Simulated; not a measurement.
**MgO: single-point calculation (part 2 of 2)**

MgO (slab, 32 atoms in the cell); DFT PBE+D3(BJ), scalar-relativistic, plane waves, PAW, no spin polarisation; cutoff 420 eV, 3×3×1 k-mesh, Gaussian smearing of 0.05 eV. The structure derives from an entry of the Crystallography Open Database. It belongs to a series of runs on one base structure; here: the slab at its places in the relaxed adsorbed structure.

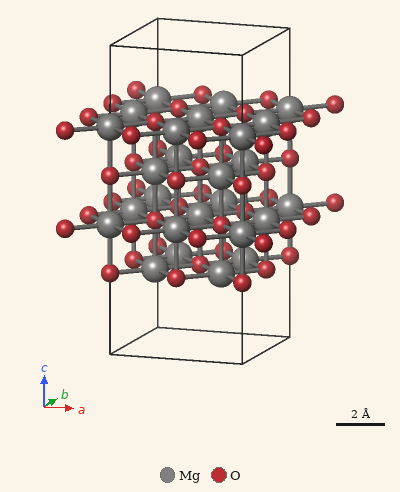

Figure 1. The structure as given in the input (ball-and-stick view of the cell of the calculation, with the vacuum cut short, seen slightly off an axis; bonded neighbours outside the cell are drawn too). An atom can appear more than once, as a periodic image.

Log, continued:
```
  k-point 0: bands = ["-73.4180", "-73.4152", "-73.4150", "-73.4122", "-73.3390", "-73.3356", "-73.2746", "-73.2658", "-72.8922", "-72.8871", "-72.8697", "-72.8659", "-72.8306", "-72.8277", "-72.8241", "-72.8207", "-40.2494", "-40.2456", "-40.2454", "-40.2414", "-40.1709", "-40.1659", "-40.1655", "-40.1655", "-40.1561", "-40.1561", "-40.1205", "-40.1204", "-40.1149", "-40.1149", "-40.1055", "-40.0965", "-40.0838", "-40.0716", "-40.0631", "-40.0405", "-40.0165", "-39.9944", "-39.9842", "-39.9724",
      "-39.6794", "-39.6753", "-39.6643", "-39.6594", "-39.6561", "-39.6539", "-39.6403", "-39.6318", "-39.6315", "-39.6222", "-39.6157", "-39.6097", "-39.6076", "-39.6063", "-39.6050", "-39.6026", "-39.5879", "-39.5870", "-39.5821", "-39.5801", "-39.5706", "-39.5691", "-39.5643", "-39.5631", "-17.6401", "-17.1146", "-16.6041", "-16.5952", "-16.5582", "-16.5550", "-16.5529", "-16.3186", "-16.3046", "-16.2607", "-16.2555", "-16.2555", "-16.1288", "-16.1175", "-15.9614", "-15.8224",
      "-4.8720", "-4.8714", "-4.8305", "-4.8286", "-4.3918", "-4.3915", "-4.2827", "-4.1883", "-4.1880", "-4.1030", "-4.1018", "-3.7236", "-3.7221", "-3.3127", "-2.8737", "-2.8731", "-2.1984", "-2.1973", "-2.1915", "-2.1825", "-2.1531", "-2.0461", "-2.0390", "-1.9826", "-1.9812", "-1.7650", "-1.7648", "-1.3561", "-1.3553", "-1.3551", "-1.3536", "-1.3515", "-1.2873", "-1.2762", "-1.2662", "-1.2656", "-1.2218", "-1.2217", "-1.2005", "-1.1788",
      "-1.0379", "-1.0379", "-0.9371", "-0.9086", "-0.8940", "-0.8685", "-0.6448", "-0.6420", "2.7442", "3.0999", "4.3064", "4.8126", "5.0160", "5.8747", "5.8747", "6.0686", "6.1670", "6.1746", "6.1845", "6.9899", "6.9901", "7.2000", "7.2007", "7.5773", "7.7430", "7.8180", "7.9254", "8.0416", "8.0442", "8.1215", "8.1217", "8.5908", "8.5908", "8.6027", "8.6028", "8.8777", "8.8791", "8.8969", "8.8973", "8.9357"]
  k-point 1: bands = ["-73.4173", "-73.4157", "-73.4145", "-73.4129", "-73.3390", "-73.3355", "-73.2746", "-73.2658", "-72.8922", "-72.8871", "-72.8698", "-72.8659", "-72.8304", "-72.8275", "-72.8243", "-72.8209", "-40.2484", "-40.2464", "-40.2446", "-40.2424", "-40.1709", "-40.1658", "-40.1632", "-40.1585", "-40.1543", "-40.1459", "-40.1317", "-40.1252", "-40.1191", "-40.1163", "-40.1055", "-40.0965", "-40.0835", "-40.0664", "-40.0587", "-40.0404", "-40.0168", "-39.9997", "-39.9886", "-39.9725",
      "-39.6782", "-39.6653", "-39.6585", "-39.6569", "-39.6556", "-39.6526", "-39.6383", "-39.6333", "-39.6326", "-39.6315", "-39.6253", "-39.6101", "-39.6071", "-39.6021", "-39.5995", "-39.5956", "-39.5873", "-39.5868", "-39.5819", "-39.5800", "-39.5791", "-39.5743", "-39.5701", "-39.5637", "-17.4540", "-16.9994", "-16.9645", "-16.6407", "-16.5292", "-16.4848", "-16.4541", "-16.3822", "-16.3377", "-16.2792", "-16.2602", "-16.1854", "-16.1655", "-16.0639", "-16.0385", "-15.8942",
      "-4.6280", "-4.5920", "-4.4562", "-4.3618", "-4.2634", "-4.2588", "-4.1549", "-4.0904", "-4.0054", "-3.9093", "-3.8144", "-3.6827", "-3.5163", "-3.4669", "-2.7997", "-2.7429", "-2.7189", "-2.7133", "-2.4181", "-2.2559", "-2.2152", "-2.0348", "-1.9792", "-1.9161", "-1.8847", "-1.8368", "-1.7862", "-1.7672", "-1.7409", "-1.7364", "-1.7206", "-1.6876", "-1.5882", "-1.4819", "-1.3275", "-1.3155", "-1.2315", "-1.2298", "-1.2259", "-1.2206",
      "-1.2194", "-1.1451", "-1.1408", "-0.9500", "-0.9078", "-0.8322", "-0.8314", "-0.6946", "3.3290", "3.6110", "4.5444", "4.8265", "4.8472", "5.3090", "5.6572", "6.2291", "6.2479", "6.4750", "6.5313", "6.6882", "6.6978", "7.0846", "7.1508", "7.3358", "7.3552", "7.6028", "7.7362", "7.8597", "8.0135", "8.1204", "8.3199", "8.6746", "8.7287", "8.8959", "8.9039", "9.0342", "9.0955", "9.1944", "9.2564", "9.3160"]
  k-point 2: bands = ["-73.4173", "-73.4158", "-73.4143", "-73.4129", "-73.3385", "-73.3361", "-73.2744", "-73.2660", "-72.8919", "-72.8875", "-72.8693", "-72.8663", "-72.8299", "-72.8284", "-72.8236", "-72.8212", "-40.2484", "-40.2465", "-40.2444", "-40.2424", "-40.1702", "-40.1665", "-40.1632", "-40.1585", "-40.1543", "-40.1458", "-40.1318", "-40.1252", "-40.1191", "-40.1163", "-40.1051", "-40.0968", "-40.0730", "-40.0695", "-40.0652", "-40.0513", "-40.0061", "-39.9935", "-39.9851", "-39.9829",
      "-39.6726", "-39.6681", "-39.6667", "-39.6580", "-39.6534", "-39.6458", "-39.6437", "-39.6383", "-39.6322", "-39.6216", "-39.6205", "-39.6171", "-39.6055", "-39.6048", "-39.6002", "-39.5938", "-39.5874", "-39.5866", "-39.5819", "-39.5809", "-39.5798", "-39.5734", "-39.5680", "-39.5654", "-17.4540", "-16.9990", "-16.9646", "-16.6404", "-16.5299", "-16.4849", "-16.4538", "-16.3816", "-16.3378", "-16.2750", "-16.2629", "-16.1854", "-16.1786", "-16.0472", "-16.0385", "-15.8997",
      "-4.6282", "-4.5917", "-4.4564", "-4.3621", "-4.2629", "-4.2589", "-4.1551", "-4.0901", "-3.9995", "-3.9094", "-3.8208", "-3.6829", "-3.5154", "-3.4678", "-2.7998", "-2.7428", "-2.7349", "-2.6966", "-2.4191", "-2.2559", "-2.2140", "-2.0355", "-1.9797", "-1.9154", "-1.8848", "-1.8365", "-1.7874", "-1.7673", "-1.7447", "-1.7392", "-1.7207", "-1.6875", "-1.5803", "-1.4816", "-1.3275", "-1.3142", "-1.2333", "-1.2304", "-1.2273", "-1.2256",
      "-1.2111", "-1.1529", "-1.1346", "-0.9450", "-0.9017", "-0.8385", "-0.8305", "-0.6996", "3.3290", "3.6112", "4.5444", "4.8268", "4.8461", "5.3088", "5.6572", "6.2291", "6.2479", "6.4725", "6.5351", "6.6891", "6.6971", "7.0846", "7.1503", "7.3314", "7.3594", "7.6028", "7.7362", "7.8606", "8.0136", "8.1204", "8.3198", "8.6750", "8.7289", "8.8959", "8.9039", "9.0343", "9.0955", "9.1941", "9.2561", "9.3161"]
  k-point 4: bands = ["-73.4166", "-73.4152", "-73.4150", "-73.4136", "-73.3385", "-73.3360", "-73.2744", "-73.2660", "-72.8918", "-72.8874", "-72.8693", "-72.8664", "-72.8297", "-72.8282", "-72.8238", "-72.8215", "-40.2475", "-40.2455", "-40.2453", "-40.2434", "-40.1702", "-40.1665", "-40.1522", "-40.1522", "-40.1488", "-40.1472", "-40.1310", "-40.1293", "-40.1268", "-40.1268", "-40.1051", "-40.0969", "-40.0728", "-40.0645", "-40.0606", "-40.0512", "-40.0063", "-39.9987", "-39.9896", "-39.9830",
      "-39.6672", "-39.6630", "-39.6575", "-39.6572", "-39.6526", "-39.6459", "-39.6433", "-39.6366", "-39.6322", "-39.6310", "-39.6269", "-39.6220", "-39.5998", "-39.5983", "-39.5963", "-39.5940", "-39.5870", "-39.5864", "-39.5816", "-39.5802", "-39.5796", "-39.5780", "-39.5754", "-39.5739", "-17.2855", "-16.8796", "-16.8756", "-16.8313", "-16.5951", "-16.5514", "-16.5477", "-16.3737", "-16.3640", "-16.2183", "-16.2112", "-16.2056", "-16.1203", "-16.1014", "-16.0933", "-15.9656",
      "-4.2256", "-4.2251", "-4.1682", "-4.1671", "-4.0173", "-4.0008", "-3.8818", "-3.8637", "-3.5967", "-3.5954", "-3.5334", "-3.5009", "-3.4805", "-3.4747", "-3.2489", "-2.8219", "-2.6722", "-2.6626", "-2.6462", "-2.6122", "-2.4627", "-2.3441", "-2.2973", "-2.2955", "-2.1195", "-2.0954", "-1.9867", "-1.9641", "-1.9581", "-1.8645", "-1.6298", "-1.6226", "-1.6199", "-1.6083", "-1.4910", "-1.4641", "-1.4627", "-1.3605", "-1.3586", "-1.2350",
      "-1.2079", "-1.2040", "-1.1502", "-1.0995", "-1.0291", "-1.0184", "-1.0044", "-0.8188", "3.8019", "4.0956", "4.9757", "4.9757", "5.2820", "5.2890", "5.3181", "5.8028", "6.0693", "6.2734", "6.3807", "6.7179", "6.7180", "6.9746", "7.1702", "7.1709", "7.2380", "7.7526", "7.7537", "7.9279", "7.9294", "8.0859", "8.4479", "8.4498", "8.4953", "8.5223", "8.5295", "8.7874", "8.7887", "8.9385", "9.2549", "9.5315"]
```

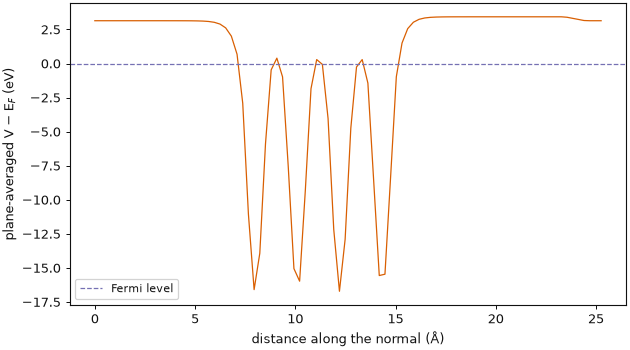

Figure 2. Plane average of the electrostatic potential energy of an electron across the cell, from the Fermi level. The vacuum level lies 3.43 eV above the Fermi level on the upper side and 3.14 eV on the lower.

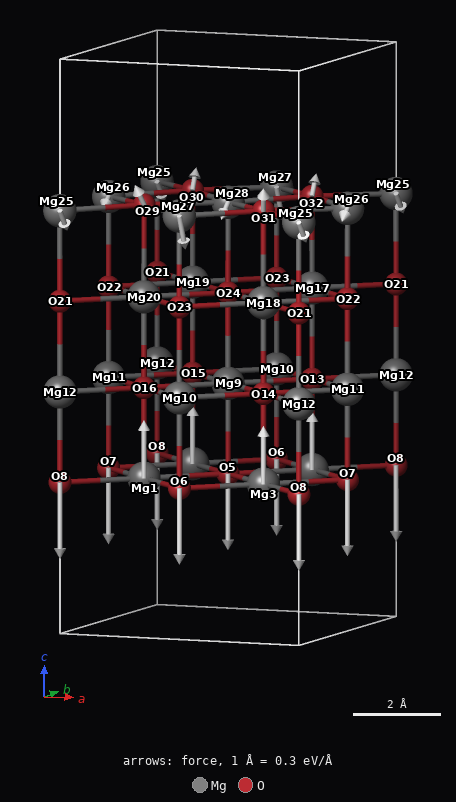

Figure 3. Forces on the atoms as white arrows (ball-and-stick view of the cell of the calculation, with the vacuum cut short, seen slightly off an axis; atoms are numbered from 1 in the order of the input); the smallest are left out. The largest act on O5, O6, O7, O8 (0.53 eV/Å); Mg1, Mg2, Mg3, Mg4 (0.41 eV/Å); Mg27 (0.27 eV/Å); Mg25 (0.20 eV/Å), among others. The geometry is not a stationary point of this energy.

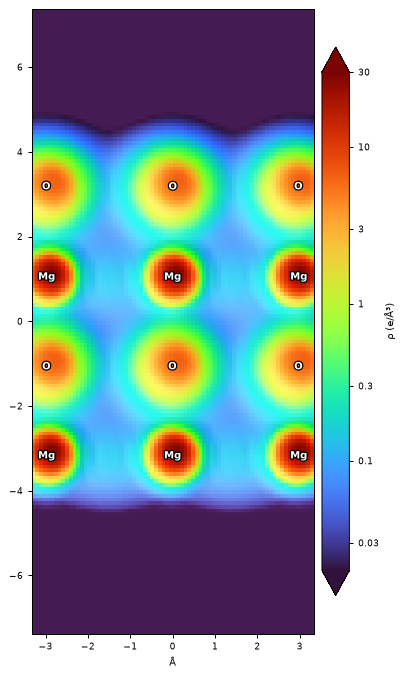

Figure 4. Valence pseudo-density on the (100) plane of the calculation cell, a cut from vacuum to vacuum. Mg–O (2.10 Å): the density is about 0.34 e/Å³ at the midpoint. The density dies away to nearly zero in the vacuum. The fields are those of the smooth PAW valence density.

Run time: the PBE+D3(BJ) single point behind this (32 atoms in its input) needed 45 s of wall time on 4 threads of AMD EPYC 7R43 (Zen 3), with a peak memory of 2.8 GiB. The command was `dft run input.yaml --threads 4 --pin off --max-ram 10240MiB --backend cpu --events-out ev --progress --plain --runs-dir out`. The host was shared, and the program was a development build.
